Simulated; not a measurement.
## Run report: Ti₄O₅, single-point calculation (part 1 of 2)

The run: single-point calculation of Ti₄O₅ (slab, 27 atoms in the cell). Method and program: DFT, PBE, plane waves, PAW, no spin polarisation.

The structure derives from an entry of the Crystallography Open Database. Some settings of this run were made unusual or wrong on purpose.

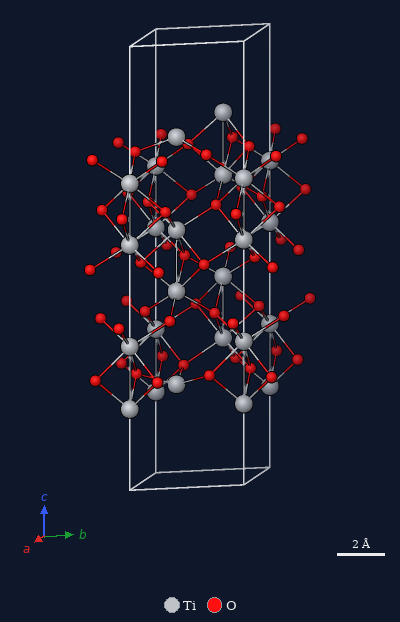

**Figure 1.** The structure as given in the input (ball-and-stick view of the cell of the calculation, with the vacuum cut short, seen slightly off an axis; bonded neighbours outside the cell are drawn too). An atom can appear more than once, as a periodic image.

**Outcome**

| quantity | value |
| --- | --- |
| outcome | converged |
| electrons treated | 234 |
| free energy | −38535.1867 eV |
| Fermi energy | 4.680 eV |
| gap on the k-point mesh | none (metallic) |
| largest force (length of the vector) | 0.005 eV/Å |
| hardware | 4 threads of Intel Xeon @ 2.50GHz (Skylake/Cascade Lake), 189 GiB of memory available, shared host |
| wall time | 5.2 min (CPU time 20 min) |
| peak memory | 4.7 GiB |

**Remarks**

A setting was made wrong on purpose: a mesh that breaks the symmetry (`kpoints.mp_grid.grid`). The run converged; whether the setting changed the result can't be told without a sound run beside it. Warnings of the run: the k-point mesh lowers the symmetry that the run can use.

**Input file**
```yaml
crystal:
  lattice:
    - [5.1005865335, 0.0, 0.0]
    - [-2.5502932667, 4.4172375122, 0.0]
    - [0.0, 0.0, 27.0059130149]
  atoms:
    - { symbol: Ti, position: [0.0, 0.0, 0.2750120584] }
    - { symbol: Ti, position: [0.6666666667, 0.3333333333, 0.3023639357] }
    - { symbol: O, position: [0.0123775625, 0.7012895197, 0.3231927464] }
    - { symbol: O, position: [0.2987104803, 0.3110880427, 0.3231927464] }
    - { symbol: O, position: [0.6889119573, -0.0123775625, 0.3231927464] }
    - { symbol: Ti, position: [0.3333333333, 0.6666666667, 0.364442178] }
    - { symbol: Ti, position: [0.0, 0.0, 0.3748716856] }
    - { symbol: O, position: [0.3371757167, 0.9817576936, 0.4129323293] }
    - { symbol: O, position: [0.0182423064, 0.3554180231, 0.4129323293] }
    - { symbol: O, position: [0.6445819769, 0.6628242833, 0.4129323293] }
    - { symbol: Ti, position: [0.6666666667, 0.3333333333, 0.4509015885] }
    - { symbol: Ti, position: [0.3333333333, 0.6666666667, 0.4627760972] }
    - { symbol: O, position: [0.6666666718, 0.0201782398, 0.4999999993] }
    - { symbol: O, position: [0.9798217602, 0.646488432, 0.4999999993] }
    - { symbol: O, position: [0.353511568, 0.3333333282, 0.4999999993] }
    - { symbol: Ti, position: [0.0, 0.0, 0.5372239064] }
    - { symbol: Ti, position: [0.6666666667, 0.3333333333, 0.5490984121] }
    - { symbol: O, position: [-0.0038423824, 0.3112486528, 0.5870676712] }
    - { symbol: O, position: [0.6887513472, 0.6849089648, 0.5870676712] }
    - { symbol: O, position: [0.3150910352, 0.0038423824, 0.5870676712] }
    - { symbol: Ti, position: [0.3333333333, 0.6666666667, 0.6251283116] }
    - { symbol: Ti, position: [0.0, 0.0, 0.6355578214] }
    - { symbol: O, position: [0.3209557641, 0.3555786267, 0.676807254] }
    - { symbol: O, position: [0.6444213733, 0.9653771374, 0.676807254] }
    - { symbol: O, position: [0.0346228626, 0.6790442359, 0.676807254] }
    - { symbol: Ti, position: [0.6666666667, 0.3333333333, 0.6976360605] }
    - { symbol: Ti, position: [0.3333333333, 0.6666666667, 0.7249879441] }
basis:
  ecutwfc: 420
kpoints:
  mp_grid: { grid: [9, 8, 2] }
hamiltonian:
  xc: pbe
scf:
  occupations: { method: gaussian, width: 0.1 }
  max_iter: 60
output:
  forces: true
  eigenvalues: true
efield:
  axis: 3
  dipole_correction: true
  ramp_width: 0.04
```

Launched with:
```bash
dft run input.yaml --threads 4 --pin off --max-ram 10240MiB --backend cpu --events-out ev --progress --plain --runs-dir out
```

**What the program printed**
```
Warning: crystal.symmetry: narrowed to the stabiliser of the k-point mesh — unitary ops 3 → 1; excluded 2 operations that carry a point of the 9×8×2 mesh (shift [0, 0, 0]) off the mesh (the run samples exactly the mesh kpoints.mp_grid names, as under crystal.symmetry.detect: false, and its converged state has the mesh's symmetry, not the crystal's; ε∞, the Born charges and the force constants of a linear response (`dielectric:` by the response, `phonons.method: dfpt`) are averaged over those of the crystal's operations that the state keeps within a tolerance, where `mesh_tensors`, `unaveraged_element` or `gamma_mean_max_change_ev_ang2` stands beside them; a row that `dielectric.field_direction` solves alone is averaged likewise, with nothing beside; a Γ-centred mesh of equal divisions is mapped onto itself by every operation and keeps the whole group, as does a half-shifted one under kpoints.further_shifts: images)
Engine: dft, x86_64-unknown-linux-gnu
Pseudopotentials: kind: paw
Pseudopotential: Ti, paw, valence charge 12, recommended cutoff 420 eV (normal), Ti.paw
Pseudopotential: O, paw, valence charge 6, recommended cutoff 420 eV (normal), O.paw
Functional definition: PBE
  parameter kappa = 0.804
  parameter beta = 0.06672455060314922
  exchange = pbe_x(kappa = kappa, mu = beta*pi^2/3)
  correlation = pbe_c(beta = beta)
Crystal: 27 atoms, lattice volume = 608.457 Å³
Basis set: ecut = 420 eV, 11989 PW (Γ), exchange–correlation on 72×72×384 points (8 copies of the dense FFT grid, shifted against one another)
Bands: 144, of which v1, the nominal top of the filled ones, is band 117 counted from 1 (116 counted from 0)
Symmetry: 1 space group operations
k-points: 74 of 144 (time reversal used)
Non-local potential: Ti, projectors of the file, l = 0: 3, l = 1: 2, l = 2: 3, l = 3: 1
Non-local potential: O, projectors of the file, l = 0: 2, l = 1: 2, l = 2: 1
PAW form: soft (Blöchl's): semilocal exchange-correlation on the pseudo side does not see the compensation charge
PAW one-centre angular grid: Ti, 590 points (default); XC on 64 Gauss nodes
PAW one-centre angular grid: O, 110 points (default); XC on 64 Gauss nodes
Initial density: superposition of atomic densities (neutral atoms: chi_scale 0, normalization atom), corrected by the library's trained network
Initial wavefunctions: pseudopotential atomic-orbital guess
Functional: x = pbe(κ = 0.804, μ = 0.2195149727645171), c = pbe(β = 0.06672455060314922)
SCF iter   1: F=—  HF=-38535.347695 eV  |F-HF|=—  |Δ(HF+E_count)|=         —  Δρ=1.64e-2  dr2=1.53e1  ethr=1.77e-3  p=0.000 e·Å  D=4.92e-9 V/Å  ΔV_dip=-0.00 eV  dr2_dipole=7.36e-6  V_vac-E_F(+/−)=3.49/3.49 eV  ⟨swp⟩=7.4  Hψ=44528  notcnv=0
efield: sawtooth ramp at fractional position 0.9800 (placed from the atoms, in the widest stretch of the axis that holds none; the zero of the levels goes with the place), width 0.0400; the density the first Hamiltonian is built on has a dipole p = 0.000 e·Å; the dipole correction subtracts the counter field D = 4.92e-9 V/Å, which shifts the + side's vacuum level by -0.00 eV against the − side's; the planar-averaged density in the ramp window peaks in size at 1.2e-4 e/Å³
preconditioner: auto → LDOS  [metal: Δε(μ)=0.037 eV  Ē_g=9.382 eV  σ=0.100 eV  W_gap=0.21  n_scr=110 (ndim 8)  ℏωp=17.7 eV  f_vac=0.458  D(μ)=25.92/eV (n_scr^D=214)  β→1.0]
SCF iter   2: F=—  HF=-38535.179685 eV  |F-HF|=—  |Δ(HF+E_count)|=   1.68e-1  Δρ=4.63e-3  dr2=2.26e-1  ethr=1.77e-3  p=0.000 e·Å  D=2.07e-5 V/Å  ΔV_dip=-0.00 eV  dr2_dipole=1.06e-7  V_vac-E_F(+/−)=3.87/3.87 eV  ⟨swp⟩=2.0  Hψ=13122  notcnv=0  defer=861
SCF iter   3: F=—  HF=-38535.190149 eV  |F-HF|=—  |Δ(HF+E_count)|=   1.05e-2  Δρ=2.22e-3  dr2=4.88e-2  ethr=9.67e-5  p=-0.000 e·Å  D=-7.39e-6 V/Å  ΔV_dip=0.00 eV  dr2_dipole=1.05e-7  V_vac-E_F(+/−)=3.96/3.96 eV  ⟨swp⟩=2.6  Hψ=19265  notcnv=0  defer=872
SCF iter   4: F=—  HF=-38535.186826 eV  |F-HF|=—  |Δ(HF+E_count)|=   3.32e-3  Δρ=7.19e-4  dr2=5.59e-3  ethr=2.08e-5  p=-0.000 e·Å  D=-2.34e-6 V/Å  ΔV_dip=0.00 eV  dr2_dipole=2.45e-8  V_vac-E_F(+/−)=3.97/3.97 eV  ⟨swp⟩=2.0  Hψ=13826  notcnv=0  defer=872
SCF iter   5: F=—  HF=-38535.186788 eV  |F-HF|=—  |Δ(HF+E_count)|=   3.80e-5  Δρ=3.53e-4  dr2=1.26e-3  ethr=2.39e-6  p=-0.000 e·Å  D=-5.57e-7 V/Å  ΔV_dip=0.00 eV  dr2_dipole=2.04e-9  V_vac-E_F(+/−)=3.97/3.97 eV  ⟨swp⟩=2.1  Hψ=14547  notcnv=0  defer=872
SCF iter   6: F=—  HF=-38535.186788 eV  |F-HF|=—  |Δ(HF+E_count)|=   6.40e-7  Δρ=1.16e-4  dr2=3.34e-4  ethr=5.39e-7  p=-0.000 e·Å  D=-3.48e-7 V/Å  ΔV_dip=0.00 eV  dr2_dipole=2.92e-11  V_vac-E_F(+/−)=3.98/3.98 eV  ⟨swp⟩=2.0  Hψ=14564  notcnv=0  defer=872
SCF iter   7: F=—  HF=-38535.186799 eV  |F-HF|=—  |Δ(HF+E_count)|=   1.08e-5  Δρ=3.85e-5  dr2=3.92e-5  ethr=1.43e-7  p=0.000 e·Å  D=1.21e-7 V/Å  ΔV_dip=-0.00 eV  dr2_dipole=3.02e-10  V_vac-E_F(+/−)=3.98/3.98 eV  ⟨swp⟩=2.0  Hψ=13025  notcnv=0  defer=872
SCF iter   8: F=—  HF=-38535.186663 eV  |F-HF|=—  |Δ(HF+E_count)|=   1.35e-4  Δρ=1.31e-5  dr2=3.13e-6  ethr=1.68e-8  p=0.000 e·Å  D=4.52e-7 V/Å  ΔV_dip=-0.00 eV  dr2_dipole=9.65e-12  V_vac-E_F(+/−)=3.98/3.98 eV  ⟨swp⟩=2.0  Hψ=13496  notcnv=0  defer=870
SCF iter   9: F=—  HF=-38535.186664 eV  |F-HF|=—  |Δ(HF+E_count)|=   9.87e-7  Δρ=4.69e-6  dr2=3.67e-7  ethr=1.34e-9  p=0.000 e·Å  D=5.93e-7 V/Å  ΔV_dip=-0.00 eV  dr2_dipole=3.65e-12  V_vac-E_F(+/−)=3.98/3.98 eV  ⟨swp⟩=2.4  Hψ=13779  notcnv=0  defer=870
SCF iter  10: F=-38535.186664 eV  HF=-38535.186664 eV  |F-HF|=2.04e-10  |Δ(HF+E_count)|=   1.98e-7  Δρ=1.68e-6  dr2=2.76e-8  ethr=4.27e-11  p=0.000 e·Å  D=6.20e-7 V/Å  ΔV_dip=-0.00 eV  dr2_dipole=1.58e-12  V_vac-E_F(+/−)=3.98/3.98 eV  ⟨swp⟩=15.3  Hψ=46766  notcnv=0
SCF 1 converged in 10 iterations: F = -38535.186664 eV  dr2 = 2.76e-8
  greatest PAW one-centre occupation: 0.999 electrons in one spin orbital (limit 2), on the Ti atom at site 10 (counted from 0), in its partial waves of l = 0
```

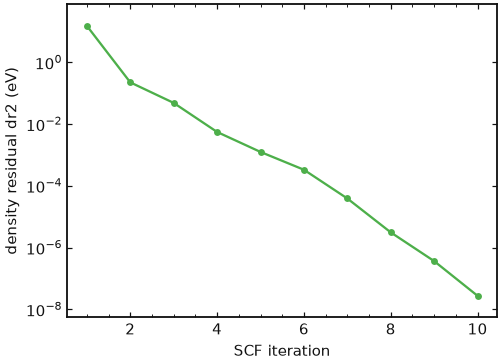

**Figure 2.** Convergence of the self-consistent field: density residual dr2 against the SCF iteration. The residual falls at every step.

```
SCF converged after 10 iterations
Free energy (F): -38535.186664 eV
Harris-Foulkes:  -38535.186664 eV  (|F-HF|=2.04e-10)
Internal energy: -38535.103710 eV  (E = F + TS)
E sigma→0 (E₀):  -38535.145187 eV
Entropy (-TS):   -0.082954 eV (-3.072 meV/atom)
Fermi energy:    4.679795 eV
Dipole field:    D = -0.000000 V/Å  (p = -0.000001 e·Å, saw-weighted, corrected)
Work function:   Φ+ = 3.9783 eV   Φ− = 3.9783 eV
Levels:          The Fermi level and band energies are counted from a zero that moves with the ramp; work functions are not
--- Per-component energies (eV) ---
  E_band       = -3945.292167
  E_kinetic    = 5912.923111
  E_local      = -282713.957677  (includes V_loc(G=0)·N_el)
  E_nonlocal   = 811.334275
  E_hartree    = 138753.133190
  E_xc         = -2280.267440
  E_vxc        = -2881.459025  (∫ρ·V_xc dr)
  E_paw        = -14940.591893  (= ΣΔE_a)
  E_vpaw       = -2580.424888  (= ΣTr[D̂ρ^β])
  E_aug_tail   = 0.037937  (compensation charges beyond the density's cutoff)
  E_efield     = 0.000000  (sawtooth field / dipole correction)
  E_vefield    = -0.000000  (∫n·V_field dr)
  E_ewald      = 115922.284786
  E_smearing   = -0.082954  (= −TS)
  E_closure    = -0.000000  (closes the sum)
  Σ components = -38535.186664   (vs F -38535.186664, Δ=0.00e0)
--- Forces (eV/Å), atoms counted from 1 ---
  atom   1  Ti     0.00000813     0.00002882     0.00097882
  atom   2  Ti    -0.00014196     0.00005496    -0.00045415
  atom   3  O     -0.00013722    -0.00038497     0.00060706
  atom   4  O      0.00046308    -0.00002749     0.00046168
  atom   5  O     -0.00004568     0.00049501     0.00044768
  atom   6  Ti     0.00003539    -0.00011683    -0.00151665
  atom   7  Ti    -0.00008709    -0.00018352    -0.00445734
  atom   8  O     -0.00014453    -0.00179317     0.00113113
  atom   9  O      0.00169289     0.00107550     0.00132581
  atom  10  O     -0.00154112     0.00096932     0.00117565
  atom  11  Ti    -0.00008712     0.00001973    -0.00539648
  atom  12  Ti     0.00000585    -0.00024303    -0.00530730
  atom  13  O     -0.00072965     0.00116384     0.00001616
  atom  14  O     -0.00075195    -0.00110870    -0.00004205
  atom  15  O      0.00134831     0.00005843     0.00005105
  atom  16  Ti     0.00021077     0.00005999     0.00523838
  atom  17  Ti    -0.00001399     0.00006989     0.00544217
  atom  18  O      0.00162766    -0.00090328    -0.00118007
  atom  19  O     -0.00020644     0.00169447    -0.00114920
  atom  20  O     -0.00170500    -0.00092017    -0.00131345
  atom  21  Ti     0.00014893     0.00012351     0.00444984
  atom  22  Ti     0.00020766    -0.00001791     0.00150569
  atom  23  O      0.00039785    -0.00004460    -0.00061921
  atom  24  O     -0.00038810     0.00027113    -0.00050444
  atom  25  O     -0.00000186    -0.00043242    -0.00040693
  atom  26  Ti    -0.00015042     0.00012902     0.00053658
  atom  27  Ti    -0.00001181    -0.00003901    -0.00102026
  max |Σ_I F_I| component: 2.59e-6 eV/Å
--- Band table (eV; the first three rows and the last of 74) ---
```
